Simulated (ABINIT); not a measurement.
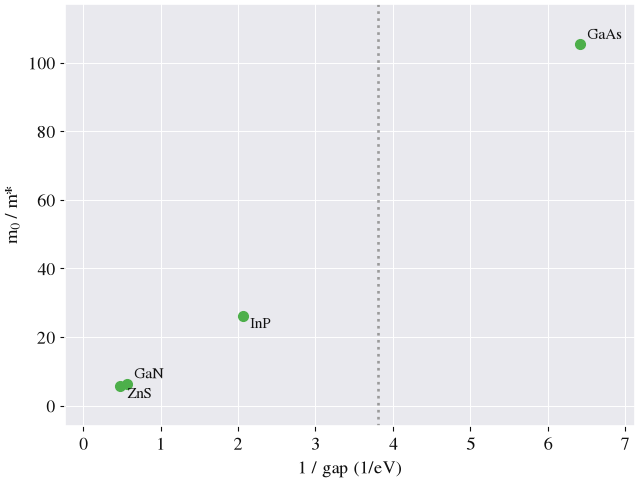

Inverse electron mass at the conduction-band bottom at Γ (harmonic mean of the principal masses, from density-functional perturbation theory in ABINIT) against the inverse direct gap on the same cell, functional and potentials, for zincblende compounds. No spin polarisation, no spin-orbit coupling; potentials: JTH PAW LDA v2.0, PseudoDojo NC SR LDA v0.4.1 standard, PseudoDojo NC SR PBE v0.4.1 standard and PseudoDojo NC SR PBE v0.5 stringent.

| compound | functional | a (Å) | gap at Γ (eV) | m*/m0 |
| --- | --- | --- | --- | --- |
| GaAs | PBE | 5.747 | 0.156 | 0.0095 |
| InP | LDA | 5.861 | 0.484 | 0.038 |
| GaN | PBE | 4.507 | 1.759 | 0.158 |
| ZnS | PBE | 5.404 | 2.113 | 0.171 |

CdSe (LDA, a = 6.141 Å) has a gap of 0.262 eV (dotted line). Estimate its electron mass.

The two-band k·p rule m0/m* = 1 + Ep/Eg turns each pair into an energy Ep: GaAs 16.2, InP 12.2, GaN 9.4 and ZnS 10.2 eV, with a median of 11.2 eV. Ep varies from compound to compound, so the gap fixes the mass only roughly. With the median, m*/m0 = 1/(1 + 11.2/0.262) = 0.0229. The run gives 0.0274 (Ep = 9.3 eV), so the estimate is 17 % low.

This Ep is only what the two-band rule gives at this level of theory; tabulated Kane energies are larger. An understated gap makes such a mass too light. Spin-orbit coupling is left out, which matters for In, Se and As. The usual form of CdSe is wurtzite, though both occur. The usual form of GaN is wurtzite.

Timing: 10 timed runs behind this (inputs of 2 atoms) took 9 s to 7.5 min of wall time each (median 32 s), on one thread of various AMD EPYC, Arm Neoverse and Intel Xeon processors. Of these: LDA single point (2 runs), 9 to 12 s each; PBE single point (3 runs), 19 s to 2.2 min each. Launch command: `abinit run.abi > log 2>&1`. Each time covers all that its run computed. The hosts were shared with other jobs.
